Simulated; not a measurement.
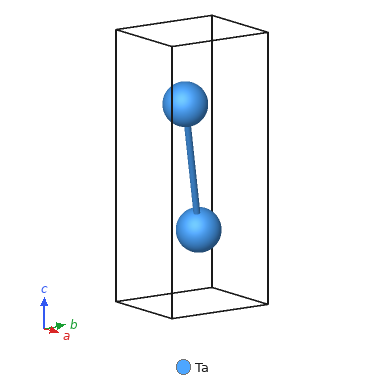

System: Ta, space group P6_3/mmc (No. 194). The picture shows the cell.

Starting cell:
```
CELL_PARAMETERS angstrom
2.90037 0.00000 0.00000
-1.45019 2.51180 0.00000
0.00000 0.00000 5.16627
ATOMIC_POSITIONS crystal
Ta 0.66667 0.33333 0.75000
Ta 0.33333 0.66667 0.25000
```

Calculation: homogeneous strain of a crystal along one Voigt pattern with engineering shear, fractional coordinates fixed, by plane-wave density functional theory with PAW datasets, free energies less that of the undisturbed cell; scalar-relativistic. Level: r2SCAN, no spin polarisation.

wave cutoff 500 eV; k mesh 18×18×10; occupations Gaussian; smearing width 0.15 eV; k shift (0, 0, 0) (mesh steps); start as given; strain pattern (0, 0, 1, 0, 0, 0) (xx yy zz yz xz xy with engineering shear).

Predict the energy change against strain. The strain takes the values −0.040, −0.030, −0.020, −0.010, 0.000, 0.010, 0.020, 0.030, 0.035, 0.040.

The energy falls towards negative values, so the start isn't a stationary minimum along this path. The energy change is 12.48 meV/atom at strain −0.040 and 44.12 meV/atom at 0.040; the lowest computed point is at strain −0.010 (−2.68 meV/atom), in a single well. The slope of stress against strain at the start, which at zero pressure is the clamped-ion constant C33, is 303 GPa.

| strain | energy change (meV/atom) |
| --- | --- |
| −0.040 | 12.48 |
| −0.030 | 3.42 |
| −0.020 | −1.60 |
| −0.010 | −2.68 |
| 0.000 | 0.00 |
| 0.010 | 6.24 |
| 0.020 | 15.82 |
| 0.030 | 28.52 |
| 0.035 | 35.97 |
| 0.040 | 44.12 |

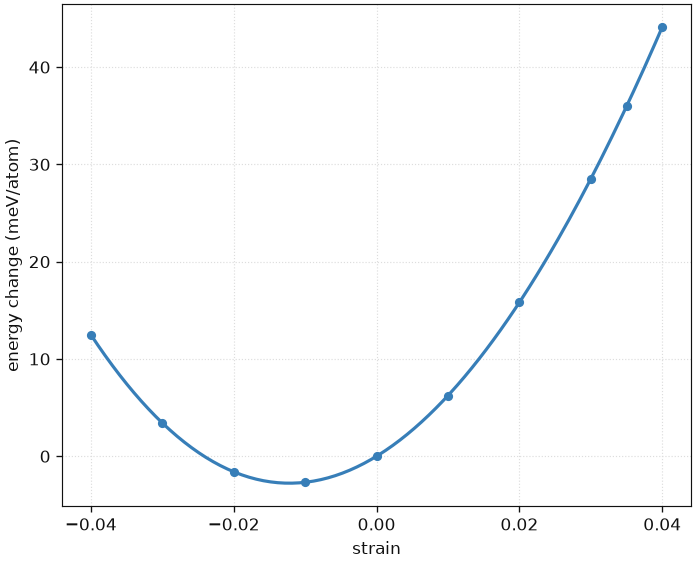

Keep in mind: reference crystal is not relaxed.

Run times: 10 of the runs behind this (r2SCAN single point; inputs of 2 atoms) took 25 to 38 s of wall time each (median 26 s), on one thread of Intel Xeon at 2.5 GHz (Skylake/Cascade Lake). Launch command: `dft run input.yaml --threads 1 --pin off --max-ram 2560MiB --backend cpu --events-out ev --progress --plain --runs-dir out`. The hosts were shared, and the program was a development build.
